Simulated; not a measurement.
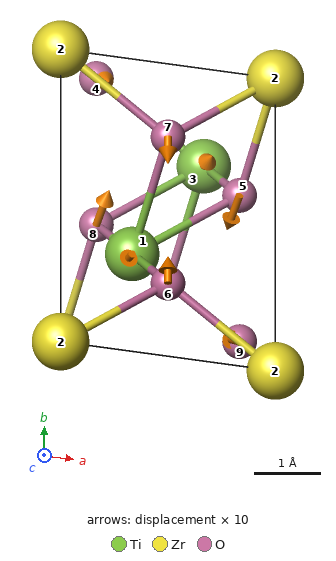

A relaxation of crystalline ZrTi$_{2}$O$_{6}$ (set up in Immm). The starting structure is drawn; orange arrows show the displacements (the part carried along by the change of the cell is left out), magnified 10 times.

The picture is a ball-and-stick view of the cell of the calculation, seen along the c axis.

Case: 2 of 3 Zr sites taken by Ti, cell and atoms relaxed.

These are results of an electronic-structure code, DFT r2SCAN, scalar-relativistic, plane waves, PAW, not measurements.

Input file:
```yaml
crystal:
  lattice:
    - [0.0, 2.4460614483, -2.4460614483]
    - [-4.8921228965, 0.0, 0.0]
    - [2.4460614483, 2.4460614483, 4.8921228965]
  atoms:
    - { symbol: Ti, position: [0.3333333333, 0.3333333333, 0.6666666667] }
    - { symbol: Zr, position: [0.0, 0.0, 0.0] }
    - { symbol: Ti, position: [0.6666666667, 0.6666666667, 0.3333333333] }
    - { symbol: O, position: [0.1666666667, 0.9166666667, 0.3333333333] }
    - { symbol: O, position: [0.8333333333, 0.5833333333, 0.6666666667] }
    - { symbol: O, position: [0.5, 0.25, 0.0] }
    - { symbol: O, position: [0.5, 0.75, 0.0] }
    - { symbol: O, position: [0.1666666667, 0.4166666667, 0.3333333333] }
    - { symbol: O, position: [0.8333333333, 0.0833333333, 0.6666666667] }
basis:
  ecutwfc: 500
kpoints:
  mp_grid: { grid: [8, 8, 8] }
hamiltonian:
  xc: r2scan
scf:
  occupations: { method: gaussian, width: 0.02 }
output:
  forces: true
  stress: true
  eigenvalues: true
relax:
  adjacent_minimum: "off"
  f_tol: 0.015
  max_steps: 60
  cell: { stress_tol: 0.15 }
```

Run as
```bash
dft run input.yaml --threads 2 --pin off --max-ram 5120MiB --backend cpu --events-out ev --progress --plain --runs-dir out
```

**Atoms of which element are displaced furthest, and by how much?**

Oxygen: up to 0.070 Å, against 0.041 Å for titanium.

**Describe the change and its energy.**

The largest moves relative to the cell, 0.070 Å, are those of O4, O5, O8 and O9. O9 goes along [−1 0 −2]. Largest moves by element: O 0.070 Å, Ti 0.041 Å. Zr stays in place. The drawn cell changes as follows: a 3.459 → 3.502 Å (+1.2 %), b 4.892 → 4.898 Å (+0.1 %), c 5.992 → 5.960 Å (−0.5 %), α 114.1° → 114.3°, β 106.8° → 107.1°; the volume changes by +0.5 %. Among the contacts that change: Ti1–O4 2.118 → 2.043 Å, Zr2–O4 2.118 → 2.176 Å, Zr2–O6 2.118 → 2.163 Å, Zr2–Zr2 3.459 → 3.502 Å. Bond angles that change, for instance: Ti1–O6–Ti3 109.5° → 112.2°, Ti1–O4–Zr2 109.5° → 106.8°. The space group stays Immm (No. 71). The energy falls by 0.296 eV per cell of the calculation in 6 accepted moves (7 points after the start). Largest force component: 1.7 eV/Å at the start, 0.0012 eV/Å at the end. Pressure: 3.11 GPa at the start and −0.01 GPa at the end. The SCF was repeated once at an unchanged geometry on a basis and grid sized afresh for the cell, which shifted the energy by 0.3 meV per cell of the calculation at most.

The r2SCAN cell relaxation behind this (9 atoms in its input) took 2.4 min (wall time) on 2 threads of Intel Xeon Platinum 8375C (Ice Lake), with a peak memory of 0.87 GiB. The host was shared, and the program was a development build.
